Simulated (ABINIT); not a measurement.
# GaAs (P6_3mc) in ABINIT: equation of state

How stiff is GaAs in PBE, and what volume does it want? The cell is scaled to several volumes.

Program: ABINIT 10.8.3 (patched build). These are calculated values, not measurements. Logs are shortened: lines on timing, memory, paths and dates and some standing lists are left out, and cuts for length are marked. The log counts tension as positive stress, the text compression.

## 1. Starting point

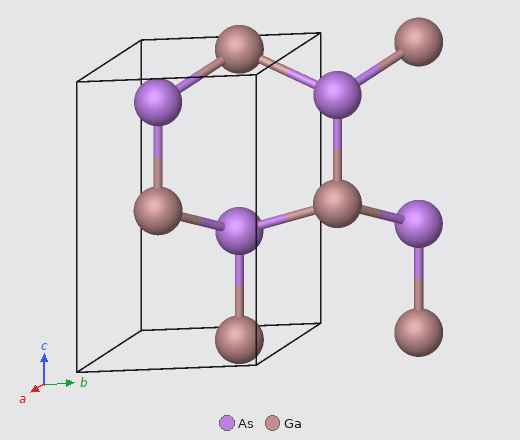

The structure, seen slightly off an axis (arsenic purple, gallium pink).

Measurements of this composition are mostly on another form, of space group No. 216.

## 2. Equation of state, PBE

run.abi reads:

```
# Datasets: one volume each
ndtset 7
getwfk -1
scalecart1 3*0.9795861087
scalecart2 3*0.9864848297
scalecart3 3*0.9932883884
scalecart4 3*1.0000000000
scalecart5 3*1.0066227096
scalecart6 3*1.0131594038
scalecart7 3*1.0196128224

# Pseudopotentials
pp_dirpath "./"
pseudos "As.GGA_PBE-JTH.xml, Ga.GGA_PBE-JTH.xml"

# Structure
acell 3*1.0
rprim
     7.5467921916     0.0000000000     0.0000000000
    -3.7733960958     6.5357137549     0.0000000000
     0.0000000000     0.0000000000    12.4459425960
ntypat 2
znucl 33 31
natom 4
typat 1 1 2 2
xred
     0.6666666667     0.3333333333     0.8740159000
     0.3333333333     0.6666666667     0.3740159000
     0.6666666667     0.3333333333     0.4999841000
     0.3333333333     0.6666666667     0.9999841000

# Plane-wave basis
ecut 17.0
pawecutdg 34.0

# k points
kptopt 1
ngkpt 8 8 4
nshiftk 1
shiftk 0.0 0.0 0.0

# Exchange and correlation
ixc 11

# Bands and occupations
nband 34
occopt 3
tsmear 0.00183747

# SCF cycle
nstep 100
tolvrs 1.0e-9

# Output
iomode 3
prtwf 1
prtden 0
prteig 0
prtebands 0
```

Potentials or basis: JTH PAW PBE v2.0.

Launch:

```bash
> abinit run.abi > log 2>&1
```

run.abo:

```text
.Version 10.8.3 of ABINIT
 DATASET    1 : space group P6_3 m c (#186); Bravais hP (primitive hexag.)
================================================================================
 Values of the parameters that define the memory need for DATASET  1.
     intxc =       0    ionmov =       0      iscf =      17    lmnmax =      18
     lnmax =       6     mgfft =      48  mpssoang =       3    mqgrid =    3201
     natom =       4  nloc_mem =       2    nspden =       1   nspinor =       1
    nsppol =       1      nsym =      12    n1xccc =       1    ntypat =       2
    occopt =       3   xclevel =       2
       mpw =        1942          nfft =       43200          nkpt =          30
 PAW method is used; the additional fine FFT grid is defined by:
   mgfftf=        72    nfftf =    115200
================================================================================
================================================================================
[... 71 lines left out ...]
 DATASET    7 : space group P6_3 m c (#186); Bravais hP (primitive hexag.)
================================================================================
 Values of the parameters that define the memory need for DATASET  7.
     intxc =       0    ionmov =       0      iscf =      17    lmnmax =      18
     lnmax =       6     mgfft =      48  mpssoang =       3    mqgrid =    3331
     natom =       4  nloc_mem =       2    nspden =       1   nspinor =       1
    nsppol =       1      nsym =      12    n1xccc =       1    ntypat =       2
    occopt =       3   xclevel =       2
       mpw =        2192          nfft =       43200          nkpt =          30
 PAW method is used; the additional fine FFT grid is defined by:
   mgfftf=        72    nfftf =    145800
================================================================================
================================================================================

--------------------------------------------------------------------------------
------------- Echo of variables that govern the present computation ------------
--------------------------------------------------------------------------------
 -outvars: echo values of preprocessed input variables --------
            acell      1.0000000000E+00  1.0000000000E+00  1.0000000000E+00 Bohr
              amu      7.49215900E+01  6.97230000E+01
             ecut      1.70000000E+01 Hartree
           getwfk          -1
              ixc          11
           jdtset        1    2    3    4    5    6    7
         kptrlatt        8    0    0      0    8    0      0    0    4
          kptrlen1     4.87674899E+01
          kptrlen2     4.91109342E+01
          kptrlen3     4.94496411E+01
          kptrlen4     4.97837704E+01
          kptrlen5     5.01134738E+01
          kptrlen6     5.04388951E+01
          kptrlen7     5.07601706E+01
            natom           4
            nband          34
           ndtset           7
            ngfft          30      30      48
          ngfftdg1         40      40      72
          ngfftdg2         40      40      72
          ngfftdg3         40      40      72
          ngfftdg4         40      40      72
          ngfftdg5         40      40      72
          ngfftdg6         45      45      72
          ngfftdg7         45      45      72
             nkpt          30
            nstep         100
             nsym          12
           ntypat           2
           occopt           3
        pawecutdg      3.40000000E+01 Hartree
         pawxcdev           0
           prtden           0
        prtebands           0
           prteig           0
            rprim1     7.3927327961E+00  0.0000000000E+00  0.0000000000E+00
                      -3.6963663981E+00  6.4022944047E+00  0.0000000000E+00
                       0.0000000000E+00  0.0000000000E+00  1.2191872477E+01
            rprim2     7.4447960099E+00  0.0000000000E+00  0.0000000000E+00
                      -3.7223980050E+00  6.4473824705E+00  0.0000000000E+00
                       0.0000000000E+00  0.0000000000E+00  1.2277733562E+01
            rprim3     7.4961410536E+00  0.0000000000E+00  0.0000000000E+00
                      -3.7480705268E+00  6.4918485826E+00  0.0000000000E+00
                       0.0000000000E+00  0.0000000000E+00  1.2362410263E+01
            rprim4     7.5467921916E+00  0.0000000000E+00  0.0000000000E+00
                      -3.7733960958E+00  6.5357137549E+00  0.0000000000E+00
                       0.0000000000E+00  0.0000000000E+00  1.2445942596E+01
            rprim5     7.5967724047E+00  0.0000000000E+00  0.0000000000E+00
                      -3.7983862023E+00  6.5789978891E+00  0.0000000000E+00
                       0.0000000000E+00  0.0000000000E+00  1.2528368460E+01
            rprim6     7.6461034774E+00  0.0000000000E+00  0.0000000000E+00
                      -3.8230517387E+00  6.6217198513E+00  0.0000000000E+00
                       0.0000000000E+00  0.0000000000E+00  1.2609723780E+01
            rprim7     7.6948060865E+00  0.0000000000E+00  0.0000000000E+00
                      -3.8474030433E+00  6.6638975480E+00  0.0000000000E+00
                       0.0000000000E+00  0.0000000000E+00  1.2690042658E+01
          spgroup         186
           tolvrs      1.00000000E-09
           tsmear      1.83747000E-03 Hartree
            typat      1  1  2  2
           useylm           1
           xangst1     1.9560328597E+00  1.1293160981E+00  5.6388543553E+00
                      -1.0806499231E-16  2.2586321961E+00  2.4130238210E+00
                       1.9560328597E+00  1.1293160981E+00  3.2257279529E+00
                      -1.0806499231E-16  2.2586321961E+00  6.4515584871E+00
           xangst2     1.9698081928E+00  1.1372692903E+00  5.6785659055E+00
                      -1.0551604365E-16  2.2745385807E+00  2.4300175064E+00
                       1.9698081928E+00  1.1372692903E+00  3.2484450953E+00
                      -1.0551604365E-16  2.2745385807E+00  6.4969934944E+00
           xangst3     1.9833935063E+00  1.1451127747E+00  5.7177296669E+00
                      -6.0693707074E-16  2.2902255495E+00  2.4467767775E+00
                       1.9833935063E+00  1.1451127747E+00  3.2708488731E+00
                      -6.0693707074E-16  2.2902255495E+00  6.5418017624E+00
           xangst4     1.9967952203E+00  1.1528502579E+00  5.7563641473E+00
                       1.0939783137E-16  2.3057005158E+00  2.4633095545E+00
                       1.9967952203E+00  1.1528502579E+00  3.2929498736E+00
                       1.0939783137E-16  2.3057005158E+00  6.5860044664E+00
           xangst5     2.0100194151E+00  1.1604852504E+00  5.7944868754E+00
                      -1.9741509732E-17  2.3209705008E+00  2.4796233384E+00
                       2.0100194151E+00  1.1604852504E+00  3.3147581244E+00
                      -1.9741509732E-17  2.3209705008E+00  6.6296216614E+00
           xangst6     2.0230718549E+00  1.1680210800E+00  5.8321144675E+00
                      -1.7326323212E-17  2.3360421600E+00  2.4957252396E+00
[... 16 lines left out ...]
                       3.7480705268E+00  2.1639495275E+00  6.1810085693E+00
                      -1.1469448394E-15  4.3278990551E+00  1.2362213701E+01
            xcart4     3.7733960958E+00  2.1785712516E+00  1.0877951719E+01
                       2.0673194006E-16  4.3571425033E+00  4.6549804214E+00
                       3.7733960958E+00  2.1785712516E+00  6.2227734075E+00
                       2.0673194006E-16  4.3571425033E+00  1.2445744706E+01
            xcart5     3.7983862023E+00  2.1929992964E+00  1.0949993235E+01
                      -3.7306046706E-17  4.3859985928E+00  4.6858090049E+00
                       3.7983862023E+00  2.1929992964E+00  6.2639850287E+00
                      -3.7306046706E-17  4.3859985928E+00  1.2528169258E+01
            xcart6     3.8230517387E+00  2.2072399504E+00  1.1021099079E+01
                      -3.2742005640E-17  4.4144799009E+00  4.7162371884E+00
                       3.8230517387E+00  2.2072399504E+00  6.3046613955E+00
                      -3.2742005640E-17  4.4144799009E+00  1.2609523286E+01
            xcart7     3.8474030433E+00  2.2212991827E+00  1.1091299055E+01
                       1.1979362748E-16  4.4425983654E+00  4.7462777257E+00
                       3.8474030433E+00  2.2212991827E+00  6.3448195572E+00
                       1.1979362748E-16  4.4425983654E+00  1.2689840886E+01
             xred      6.6666666667E-01  3.3333333333E-01  8.7401590000E-01
                       3.3333333333E-01  6.6666666667E-01  3.7401590000E-01
                       6.6666666667E-01  3.3333333333E-01  4.9998410000E-01
                       3.3333333333E-01  6.6666666667E-01  9.9998410000E-01
            znucl       33.00000   31.00000

================================================================================

 chkinp: Checking input parameters for consistency, jdtset=   1.

 chkinp: Checking input parameters for consistency, jdtset=   2.

 chkinp: Checking input parameters for consistency, jdtset=   3.

 chkinp: Checking input parameters for consistency, jdtset=   4.
[... 48 lines left out ...]
- pspini: atom type   2  psp file is ./Ga.GGA_PBE-JTH.xml
 Pseudopotential format is: paw10
 basis_size (lnmax)=  6 (lmn_size= 18), orbitals=   0   0   1   1   2   2
 Spheres core radius: rc_sph= 2.10359248
 Shapefunction is BESSEL type: shapef(r,l)=aa(1,l)*jl(q(1,l)*r)+aa(2,l)*jl(q(2,l)*r)
 Radius for shape functions =  1.80829011
 Compensation charge density is not taken into account in XC energy/potential

   5.26994327E+03                                ecore*ucvol(ha*bohr**3)
--------------------------------------------------------------------------------

================================================================================

--- !BeginCycle
iteration_state: {dtset: 1, }
solver: {iscf: 17, nstep: 100, nline: 4, wfoptalg: 10, }
tolerances: {tolvrs: 1.00E-09, }
...

     iter   Etot(hartree)      deltaE(h)  residm     nres2
 ETOT  1  -384.12742953383    -3.841E+02 1.374E+01 2.714E+00
 ETOT  2  -385.94245236515    -1.815E+00 2.744E-02 1.197E+00
 ETOT  3  -385.93615621039     6.296E-03 2.285E-02 2.465E-01
 ETOT  4  -385.93534573172     8.105E-04 1.547E-03 2.596E-02
 ETOT  5  -385.93542180256    -7.607E-05 8.098E-04 9.398E-03
 ETOT  6  -385.93552489735    -1.031E-04 7.759E-04 9.778E-04
 ETOT  7  -385.93554149437    -1.660E-05 3.347E-04 1.626E-04
 ETOT  8  -385.93554537497    -3.881E-06 2.016E-04 8.051E-06
 ETOT  9  -385.93554576975    -3.948E-07 7.164E-05 6.220E-07
 ETOT 10  -385.93554579671    -2.697E-08 3.975E-05 4.692E-08
 ETOT 11  -385.93554579827    -1.552E-09 1.314E-05 3.601E-09
[... 1479 lines left out ...]
 Cartesian components of stress tensor (hartree/bohr^3)
  sigma(1 1)=  3.34460067E-05  sigma(3 2)=  0.00000000E+00
  sigma(2 2)=  3.34460071E-05  sigma(3 1)=  0.00000000E+00
  sigma(3 3)=  3.68100581E-05  sigma(2 1)=  0.00000000E+00

-Cartesian components of stress tensor (GPa)         [Pressure= -1.0170E+00 GPa]
- sigma(1 1)=  9.84015489E-01  sigma(3 2)=  0.00000000E+00
- sigma(2 2)=  9.84015501E-01  sigma(3 1)=  0.00000000E+00
- sigma(3 3)=  1.08298930E+00  sigma(2 1)=  0.00000000E+00

== END DATASET(S) ==============================================================
================================================================================

 -outvars: echo values of variables after computation  --------
            acell      1.0000000000E+00  1.0000000000E+00  1.0000000000E+00 Bohr
           etotal1    -3.8593554580E+02
           etotal2    -3.8593849098E+02
           etotal3    -3.8594066832E+02
           etotal4    -3.8594216164E+02
           etotal5    -3.8594304543E+02
           etotal6    -3.8594339429E+02
           etotal7    -3.8594324165E+02
            fcart1    -4.3707440224E-28 -8.4115007931E-29 -7.2687246311E-04
                       7.2845733707E-28  5.8880505552E-28 -7.2687246311E-04
                      -4.3707440224E-28 -8.4115007931E-29  7.2687246311E-04
                       1.4569146741E-28 -4.2057503965E-28  7.2687246311E-04
            fcart2    -0.0000000000E+00 -0.0000000000E+00 -5.8632440728E-04
                      -0.0000000000E+00 -0.0000000000E+00 -5.8632440728E-04
                      -1.1573809011E-27 -6.6821417479E-28  5.8632440728E-04
                       1.1573809011E-27  6.6821417479E-28  5.8632440728E-04
            fcart3    -1.1494533857E-27 -6.6363722169E-28 -4.6096616634E-04
                       1.1494533857E-27  6.6363722169E-28 -4.6096616634E-04
                       1.1494533857E-27  6.6363722169E-28  4.6096616634E-04
                      -1.1494533857E-27 -6.6363722169E-28  4.6096616634E-04
            fcart4    -0.0000000000E+00 -0.0000000000E+00 -3.3242096240E-04
                      -0.0000000000E+00 -0.0000000000E+00 -3.3242096240E-04
                       5.7086935054E-28  3.2959157321E-28  3.3242096240E-04
[... 58 lines left out ...]
                       1.9833935063E+00  1.1451127747E+00  3.2708488731E+00
                      -6.0693707074E-16  2.2902255495E+00  6.5418017624E+00
           xangst4     1.9967952203E+00  1.1528502579E+00  5.7563641473E+00
                       1.0939783137E-16  2.3057005158E+00  2.4633095545E+00
                       1.9967952203E+00  1.1528502579E+00  3.2929498736E+00
                       1.0939783137E-16  2.3057005158E+00  6.5860044664E+00
           xangst5     2.0100194151E+00  1.1604852504E+00  5.7944868754E+00
                      -1.9741509732E-17  2.3209705008E+00  2.4796233384E+00
                       2.0100194151E+00  1.1604852504E+00  3.3147581244E+00
                      -1.9741509732E-17  2.3209705008E+00  6.6296216614E+00
           xangst6     2.0230718549E+00  1.1680210800E+00  5.8321144675E+00
                      -1.7326323212E-17  2.3360421600E+00  2.4957252396E+00
                       2.0230718549E+00  1.1680210800E+00  3.3362831307E+00
                      -1.7326323212E-17  2.3360421600E+00  6.6726723586E+00
           xangst7     2.0359580103E+00  1.1754609053E+00  5.8692626950E+00
                       6.3392057628E-17  2.3509218105E+00  2.5116220073E+00
                       2.0359580103E+00  1.1754609053E+00  3.3575339147E+00
                       6.3392057628E-17  2.3509218105E+00  6.7151746023E+00
             xred      6.6666666667E-01  3.3333333333E-01  8.7401590000E-01
                       3.3333333333E-01  6.6666666667E-01  3.7401590000E-01
                       6.6666666667E-01  3.3333333333E-01  4.9998410000E-01
                       3.3333333333E-01  6.6666666667E-01  9.9998410000E-01
 Calculation completed.
```

Wall time 8.3 min (1 thread of Arm Neoverse V1, shared host); peak memory 0.2 GiB.

Results:

* Equilibrium volume: 23.74 Å³/atom
* Bulk modulus at fixed shape and positions: 60 GPa
* Pressure derivative of the bulk modulus: 4.9

Energy against volume, from the lowest point:
```csv
volume (Å³/atom),energy (meV/atom)
21.377,53.39
21.832,33.36
22.287,18.54
22.742,8.39
23.197,2.37
23.652,0.00
24.106,1.04
```

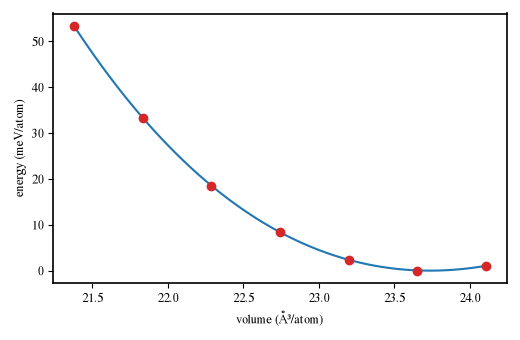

Energy against volume with the fitted curve.

Caveat: pressures at fixed basis lie under the slope of the energies; the cell was scaled at fixed shape and fractional positions, which overstates the stiffness of a crystal with free parameters, most of all of layers and chains.
